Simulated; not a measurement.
# Calculations on Ta$_{2}$Si

## 1. Relaxation

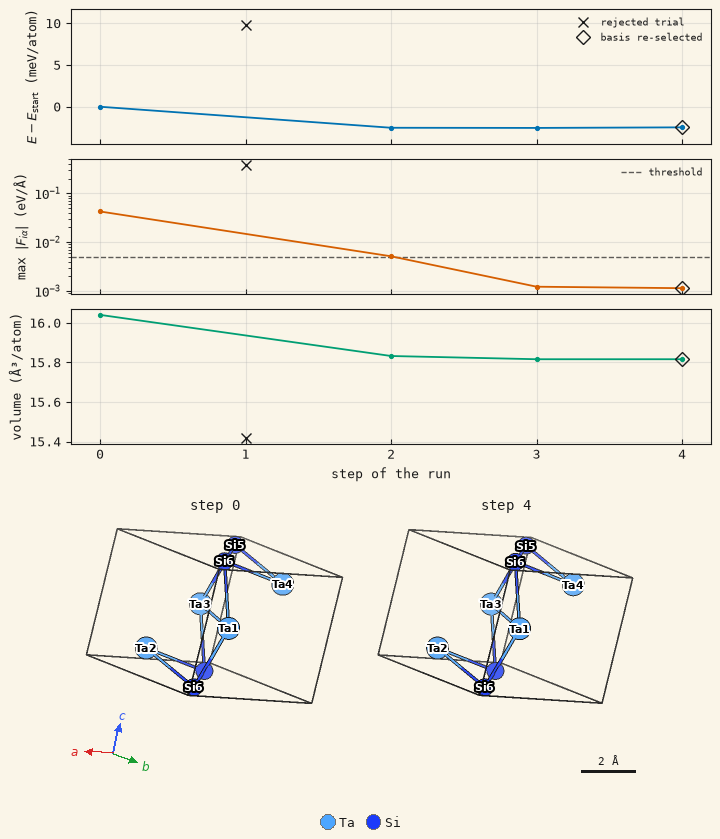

First and last geometry of a relaxation of crystalline Ta$_{2}$Si (set up in I4/mcm), with the history of the run. A ball-and-stick model of the cell of the calculation, seen from a free direction.

Computed with an electronic-structure code, DFT PBEsol, scalar-relativistic, plane waves, PAW. (plane-wave cutoff 420 eV; k-point mesh 10 × 10 × 10; occupations gaussian; smearing width 0.1 eV; no spin polarisation; cell and atoms relaxed; force threshold 0.005 eV/Å; at most 80 steps)

Q: What do the curves and the structures tell?

A: It converged. The largest moves relative to the cell, 0.005 Å, are those of Ta1, Ta2, Ta3 and Ta4. Ta3 goes along [1 −1 0]. Si stays in place. Cell: a = b = c 5.044 → 5.018 Å (−0.5 %), α 104.5° → 104.6°, β 104.5° → 104.6°, γ 120.0° → 119.7°. Volume −1.4 %. Some distances before and after: Ta1–Ta3 2.857 → 2.830 Å, Ta1–Ta2 3.267 → 3.249 Å, Ta1–Ta2 (another image) 3.233 → 3.218 Å, Ta1–Si5 2.632 → 2.620 Å. The space group stays I4/mcm (No. 140). After 2 accepted moves (4 points after the start) the energy has fallen by 2.5 meV per atom. Largest force component: 0.043 eV/Å at the start, 0.0011 eV/Å at the end. Pressure: −3.11 GPa at the start and −0.01 GPa at the end. The line search rejected the trial step at point 1 of the run, counted from 0. At 1 point the geometry stayed and the basis and grid were re-selected for the new cell (energy shift of 0.1 meV per atom at most each time). Cost: 2.1 min on 1 thread of Arm Neoverse V1, on a shared host, peak memory 0.52 GiB.

```json
{"step": "0", "E − E(0), meV/atom": "0.00", "largest force component, eV/Å": "0.0426", "pressure, GPa": "-3.11", "volume, Å³/atom": "16.041", "note": ""}
{"step": "1", "E − E(0), meV/atom": "9.78", "largest force component, eV/Å": "0.3835", "pressure, GPa": "5.94", "volume, Å³/atom": "15.417", "note": "rejected"}
{"step": "2", "E − E(0), meV/atom": "-2.52", "largest force component, eV/Å": "0.0051", "pressure, GPa": "-0.25", "volume, Å³/atom": "15.833", "note": ""}
{"step": "3", "E − E(0), meV/atom": "-2.54", "largest force component, eV/Å": "0.0012", "pressure, GPa": "-0.01", "volume, Å³/atom": "15.816", "note": ""}
{"step": "4", "E − E(0), meV/atom": "-2.47", "largest force component, eV/Å": "0.0011", "pressure, GPa": "-0.01", "volume, Å³/atom": "15.816", "note": "same geometry, new basis"}
```

## 2. A change

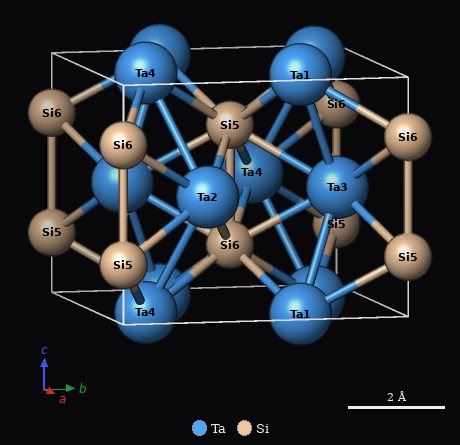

This is a crystal of Ta₂Si (set up in I4/mcm). A ball-and-stick model of the conventional cell (2 times the calculation's cell), seen slightly off an axis. Lengths and directions refer to the drawn axes.

Level of theory: DFT PBEsol, scalar-relativistic, plane waves, PAW. (plane-wave cutoff 420 eV; k-point mesh 10 × 10 × 10; occupations gaussian; smearing width 0.1 eV; no spin polarisation)

The variant: The crystal is put under a hydrostatic pressure of 10 GPa. Cell and atoms are relaxed at that pressure.

What does the calculation give for the changed structure?

Answer. The volume changes by −4.0 %, with a = b 6.137 → 6.057 Å (−1.3 %), c 5.040 → 4.968 Å (−1.4 %). No atom moves by more than 0.005 Å relative to the cell. Among the bonded contacts that change: Ta–Ta 2.830 → 2.786 Å, Ta–Ta 2.937 → 2.900 Å, Si–Si 2.520 → 2.484 Å, Si–Ta 2.620 → 2.586 Å. The space group stays I4/mcm (No. 140). The energy rises by 18.8 meV per atom. The pressure goes from 0.0 to 10.0 GPa.

Drawn alike, the variant:

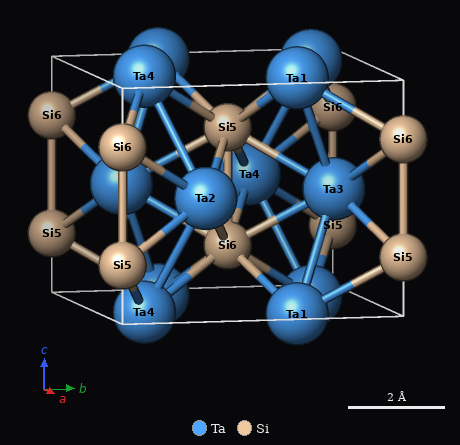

## 3. Series

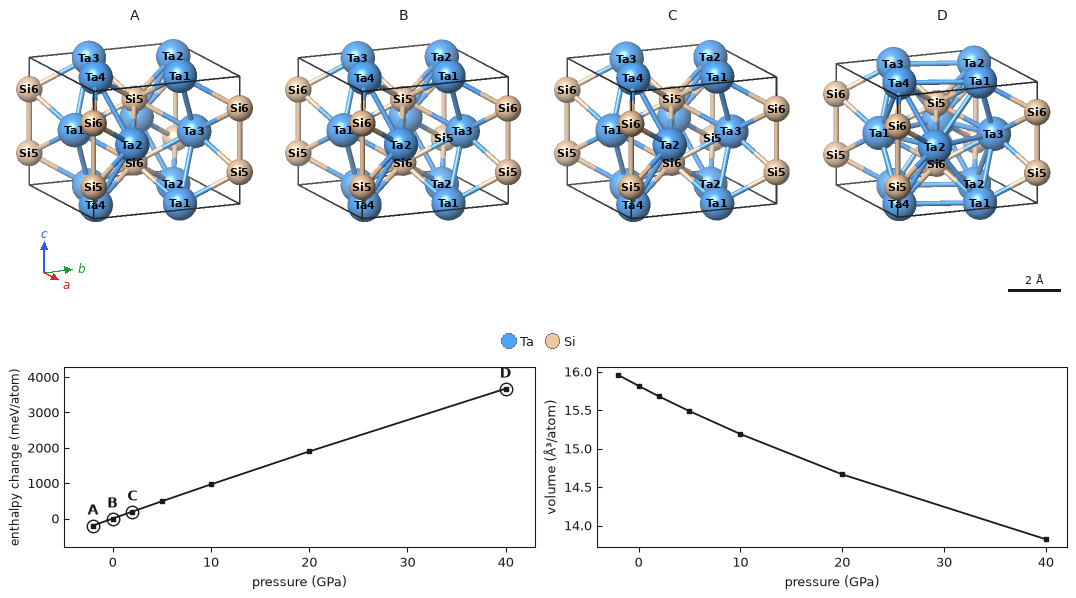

Members of a series of calculations on a crystal of Ta$_{2}$Si (set up in I4/mcm), marked on the first curve. The picture is a ball-and-stick view of the conventional cell (2 times the calculation's cell), seen slightly off an axis. Lengths and directions refer to the drawn axes.

The calculation used DFT PBEsol, scalar-relativistic, plane waves, PAW. (plane-wave cutoff 420 eV; k-point mesh 10 × 10 × 10; occupations gaussian; smearing width 0.1 eV; no spin polarisation)

Question: How does the crystal respond to pressure?

Answer: The structure is relaxed at several pressures. A (pressure −2.0 GPa): enthalpy change −198 meV/atom, volume 15.96 Å³ per atom. B (pressure 0.0 GPa): enthalpy change 0.0 meV/atom, volume 15.82 Å³ per atom. C (pressure 2.0 GPa): enthalpy change 197 meV/atom, volume 15.68 Å³ per atom. D (pressure 40.0 GPa): enthalpy change 3674 meV/atom, volume 13.82 Å³ per atom. The rest compares A with D. The drawn cell changes as follows: a = b 6.154 → 5.876 Å (−4.5 %), c 5.056 → 4.804 Å (−5.0 %); the volume changes by −13.4 %. Near-neighbour distances before and after: Ta–Ta 3.228 → 3.061 Å, Ta–Ta 2.840 → 2.683 Å, Ta–Ta 3.258 → 3.117 Å.
